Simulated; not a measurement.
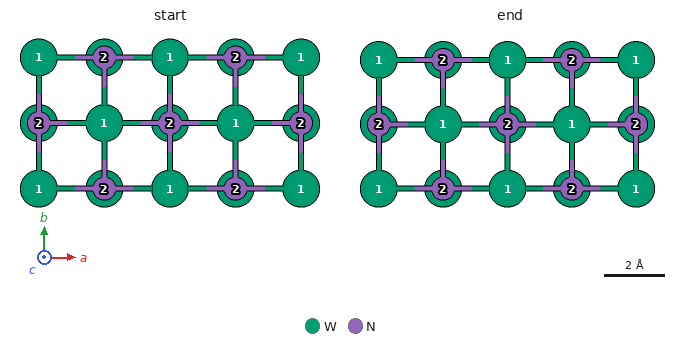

The structure of crystalline WN (a generated structure, set up in Fm-3m) (coarse preliminary run) before (left) and after (right) a relaxation, at one scale.

Style: ball-and-stick. Shown: the conventional cell (4 times the calculation's cell), repeated 2 × 1 × 1 with one cell outlined, along the c axis. Lengths and directions refer to the drawn axes.

Case: Cr → W on all its sites, cell and atoms relaxed.

The calculation used DFT PBE, scalar-relativistic, plane waves, PAW. Set-up: plane-wave cutoff 420 eV; k-point mesh 8 × 8 × 8; occupations gaussian; smearing width 0.1 eV; no spin polarisation; cell and atoms relaxed; force threshold 0.05 eV/Å; at most 60 steps.

> Describe what moved and what it gained.

The atoms keep their places relative to the cell (all moves are under 0.005 Å). Cell: a = b = c 4.437 → 4.353 Å (−1.9 %). Volume −5.6 %. Near-neighbour distances that change, for instance: W1–W1 3.138 → 3.078 Å, W1–N2 2.219 → 2.176 Å. The space group stays Fm-3m (No. 225). Over 3 accepted moves (4 points after the start) the energy falls by 73.5 meV per cell of the calculation. All forces vanish by symmetry, so only the cell relaxes. The pressure goes from −17.97 to −0.23 GPa. At 1 point the geometry stayed and the basis and grid were re-selected for the new cell (energy shift of 2.9 meV per cell of the calculation at most each time).

The PBE cell relaxation behind this (2 atoms in its input) took 7.6 s of wall time on one thread of Intel Xeon Platinum 8259CL (Skylake/Cascade Lake), with a peak memory of 0.36 GiB. The command was `dft run input.yaml --threads 1 --pin off --max-ram 2560MiB --backend cpu --events-out ev --progress --plain --runs-dir out`. The host was shared, so the time is rough. The program was a development build.
